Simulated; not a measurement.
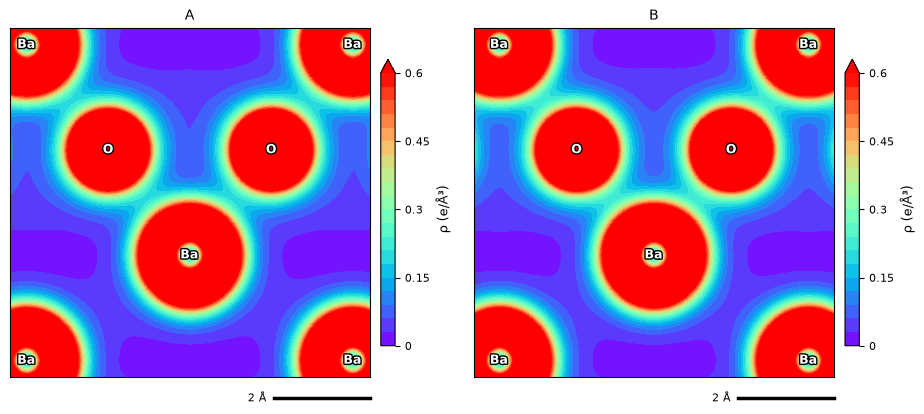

BaO. The valence pseudo-density of two cells that differ in size and shape, on the (110) plane of each (indices in the axes of the calculation cell), at one length scale and on one colour scale: A has 21.5 Å³ an atom and B 20.4.

All numbers below come from DFT PBE, scalar-relativistic, plane waves, PAW.

In a PAW calculation such maps are meaningful between the atoms, not at the nuclei.

The larger cell:

```yaml
crystal:
  lattice:
    - [3.81274, 0.00000, 0.00000]
    - [-1.90637, 3.30193, 0.00000]
    - [0.00000, 0.00000, 6.82040]
  atoms:
    - { symbol: Ba, position: [0.33333, 0.66667, 0.25000] }
    - { symbol: Ba, position: [0.66667, 0.33333, 0.75000] }
    - { symbol: O, position: [0.00000, 0.00000, 0.50000] }
    - { symbol: O, position: [0.00000, 0.00000, 0.00000] }
```

The smaller cell: a = 3.813 Å, b = 3.813 Å, c = 6.466 Å, α = 90.00°, β = 90.00°, γ = 120.00°.

Question: What changes from the larger cell to the smaller?

Answer: From the larger cell to the smaller, Ba–O goes from 2.78 to 2.73 Å, and the density at its midpoint from 0.22 to 0.25 e/Å³; the pressure goes from −1.8 to 2.1 GPa.

Timing: of two timed runs behind this (PBE single point; inputs of 4 atoms), the shorter took 6.6 s of wall time and the longer 7.3 s, on one thread of Arm Neoverse V1. Launch command: `dft run input.yaml --threads 1 --pin off --max-ram 2048MiB --backend cpu --events-out ev --progress --plain --runs-dir out`. The hosts were shared, so the times are rough. The program was a development build.
